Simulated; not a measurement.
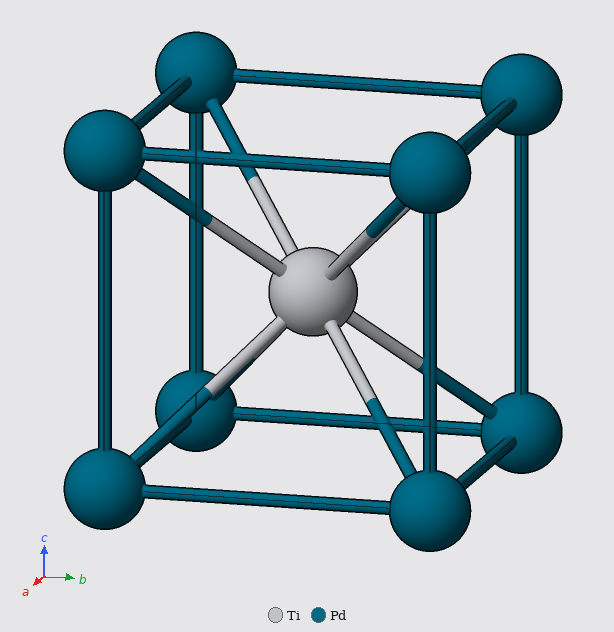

The crystal in a ball-and-stick representation, seen slightly off an axis. The frame is the unit cell; atoms at its boundary are shown with their periodic copies.

TiPd, a = 3.13 Å, b = 3.13 Å, c = 3.23 Å, α = 90.00°, β = 90.00°, γ = 90.00°.

Method used: DFT r2SCAN, scalar-relativistic, plane waves, PAW. It ran with a kinetic-energy cutoff of 500 eV, Brillouin-zone sampling on a 16×16×16 mesh, Gaussian smearing of 0.15 eV, no spin polarisation.

**What is the band gap, if any?**

No gap: in this calculation bands cross the Fermi level.

**Which way would the volume go on relaxing?**

The computed pressure is -1.3 GPa (stretched: it would shrink).

Provenance: a structure as deposited in the Crystallography Open Database. The cell was then strained or its atoms displaced on purpose. It was run through an electronic-structure code as a DFT input.

Time and hardware: the r2SCAN single point behind this (2 atoms in its input) took 36 s of wall time on one thread of Arm Neoverse V1, with a peak memory of 0.56 GiB. The host was shared, so the time is rough. The program was a development build.
